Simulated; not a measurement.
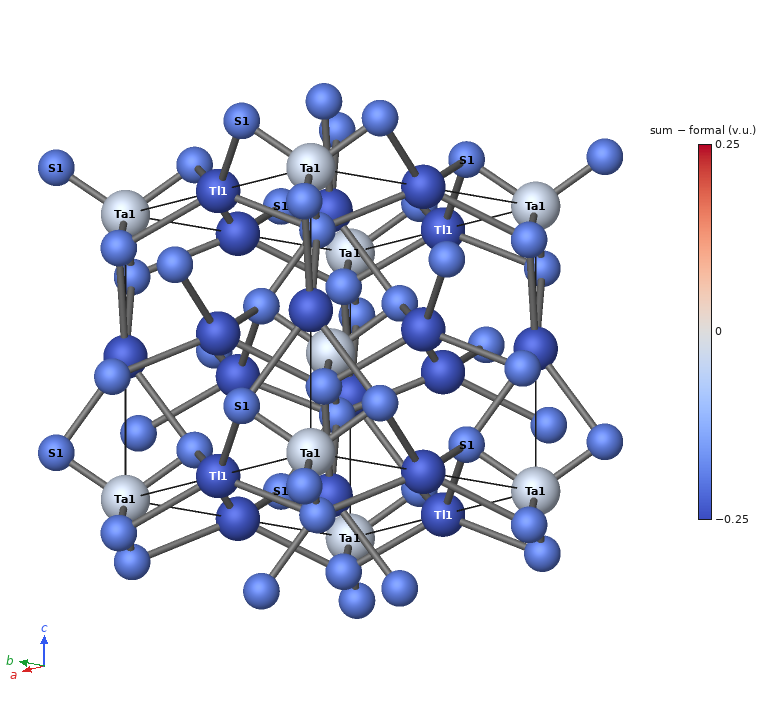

Atoms of TaTl₃S₄ (I-43m) coloured by their computed bond-valence sum less the size of their formal valence (view from a free direction).

Bond valence s = exp((R0 − d)/b), R0 fitted to published crystal structures with b = 0.37 Å; R0 in Å: Tl+–S 2.538; Ta5+–S 2.369.

Origin of the cell: the end point of a relaxation with DFT, PAW plane waves, pbe.

```
S Tl Ta
1.0
     7.84228    0.00000    0.00000
     0.00000    7.84228    0.00000
     0.00000    0.00000    7.84228
S Tl Ta
8 6 2
Cartesian
  1.3219 1.3219 1.3219
  5.2430 2.5993 2.5993
  2.5993 2.5993 5.2430
  2.5993 5.2430 2.5993
  5.2430 5.2430 5.2430
  1.3219 6.5204 6.5204
  6.5204 6.5204 1.3219
  6.5204 1.3219 6.5204
  3.9211 0.0000 0.0000
  0.0000 3.9211 0.0000
  0.0000 0.0000 3.9211
  0.0000 3.9211 3.9211
  3.9211 0.0000 3.9211
  3.9211 3.9211 0.0000
  0.0000 0.0000 0.0000
  3.9211 3.9211 3.9211
```

Site labels: S1 at 0.169, 0.169, 0.169; Tl1 at 0.500, 0.000, 0.000; Ta1 at 0.000, 0.000, 0.000.

Question: Which site departs most from its formal valence?

Answer: Tl1, whose sum is 0.76 against 1: it is underbonded, its bonds being long for the ion.

Question: Give the sums of all sites.

Answer:
| site | x, y, z | formal valence | bond-valence sum | difference |
| --- | --- | --- | --- | --- |
| S1 | 0.169, 0.169, 0.169 | −2 | 1.82 | -0.18 |
| Tl1 | 0.500, 0.000, 0.000 | +1 | 0.76 | -0.24 |
| Ta1 | 0.000, 0.000, 0.000 | +5 | 4.97 | -0.03 |

Question: Is the structure strained by this measure?

Answer: The global instability index (root mean square of the differences over all atoms) is 0.19 v.u.: moderate strain, common in real structures. Cells relaxed with PBE tend to have slightly long bonds, which lowers the sums.

The run behind this (8 atoms in its input) took 66 s on 2 threads of Arm Neoverse V1. The command was `dft run input.yaml --threads 2 --pin off --max-ram 3584MiB --backend cpu --events-out ev --progress --plain --runs-dir out`. The host was shared with other jobs. The program was a development build.
